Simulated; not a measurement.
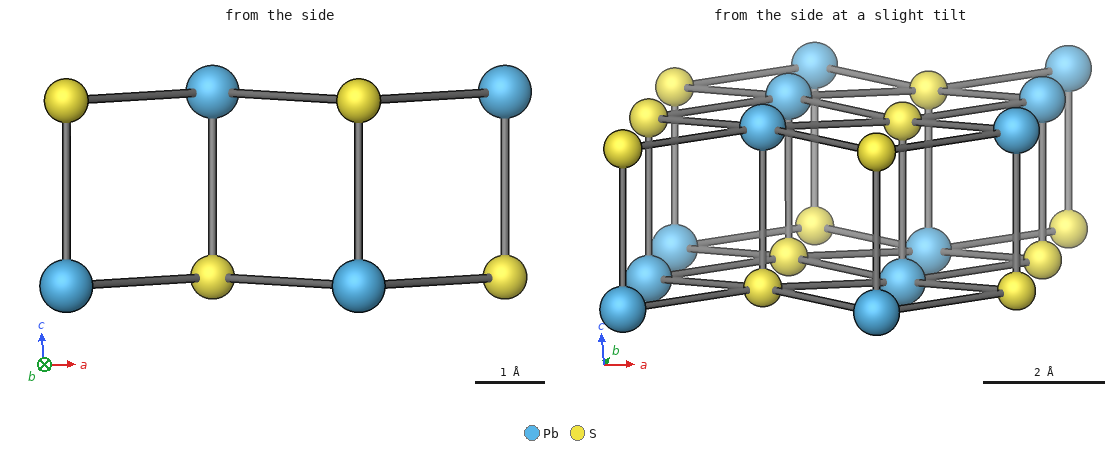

A ball-and-stick picture of a periodic sheet, seen from the side and from the side at a slight tilt. The surface normal points up in side views; the vacuum is left out. 2×3 cells are drawn in the plane, with atoms at the edges repeated.

The cell holds 2 Pb, 2 S.

How is each face terminated?

Answer. The top face ends in Pb and S, the bottom face in Pb and S. The two faces are alike.

Read the thickness off the scale bar.

Answer. About 2.8 Å from the lowest to the highest atom.

What is the stacking of atomic planes, top to bottom?

Answer. Two planes: PbS / PbS.

What bonds hold it together?

Answer. Each Pb atom is coordinated by five S in a distorted square pyramidal arrangement at about 2.7 to 3.0 Å. About every S there are five Pb in a distorted square pyramidal arrangement at about 2.7 to 3.0 Å. The contacts within bonding distance build PbS layers parallel to the surface.

The cell started as a structure listed in the Materials Project. Atoms and cell were optimised with DFT PBE, scalar-relativistic, plane waves, PAW.

The PBE cell relaxation behind this (4 atoms in its input) took 61 s on one thread of Arm Neoverse V2, with a peak memory of 0.51 GiB. Command: `dft run input.yaml --threads 1 --pin off --max-ram 2560MiB --backend cpu --events-out ev --progress --plain --runs-dir out`. The host was shared, so the time is rough. The program was a development build.
